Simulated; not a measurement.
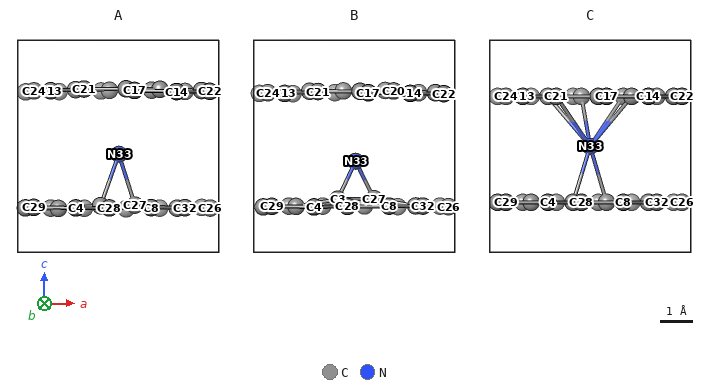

3 geometries from one relaxation of a defect cell of composition C$_{32}$N, in shuffled order. A ball-and-stick model of the cell of the calculation (origin shifted), seen along the b axis.

Case: N interstitial, charge +0, atoms relaxed.

Method: DFT PBE+D3(BJ), scalar-relativistic, plane waves, PAW. (plane-wave cutoff 420 eV; k-point mesh 4 × 4 × 4; occupations gaussian; smearing width 0.1 eV; mesh shifted by (0.5, 0.5, 0.5); no spin polarisation; atoms relaxed in a fixed cell; force threshold 0.02 eV/Å; at most 60 steps)

**Order the frames from highest to lowest energy.**

C, A, B. They are steps 0, 2, 9, at +2.824 eV per cell of the calculation, +1.330 eV per cell of the calculation relative to the last. Over 8 accepted moves (9 points after the start) the energy falls by 2.824 eV per cell of the calculation. Largest force component: 5.4 eV/Å at the start, 0.013 eV/Å at the end. 1 step only repeated the SCF at the same geometry. The atom that moves furthest is the N atom (0.48 Å roughly along −c). Largest moves by element: N 0.48 Å, C 0.21 Å. The cell stays as it was. Near-neighbour distances that change, for instance: C–N 2.130 → 2.709 Å, C–N 2.191 → 2.747 Å, C–N 2.082 → 2.628 Å, C–N 1.962 → 1.436 Å. Bond angles that change, for instance: C–C–C 120.0° → 117.4°, C–C–C 120.0° → 122.2°.

Limits of the set-up: the cell has an odd number of electrons but was run without spin polarisation; the periodic images lie only 6.5 Å apart, so the values are limited by the cell's size.

Time and hardware: a run of the PBE+D3(BJ) relaxation behind this (33 atoms in its input) needed 5.1 min (wall time) on 4 threads of Intel Xeon Platinum 8259CL (Skylake/Cascade Lake), with a peak memory of 1.4 GiB. Launch command: `dft run input.yaml --threads 4 --pin off --max-ram 8192MiB --backend cpu --events-out ev --progress --plain --runs-dir out`. The host was shared with other jobs. The program was a development build.
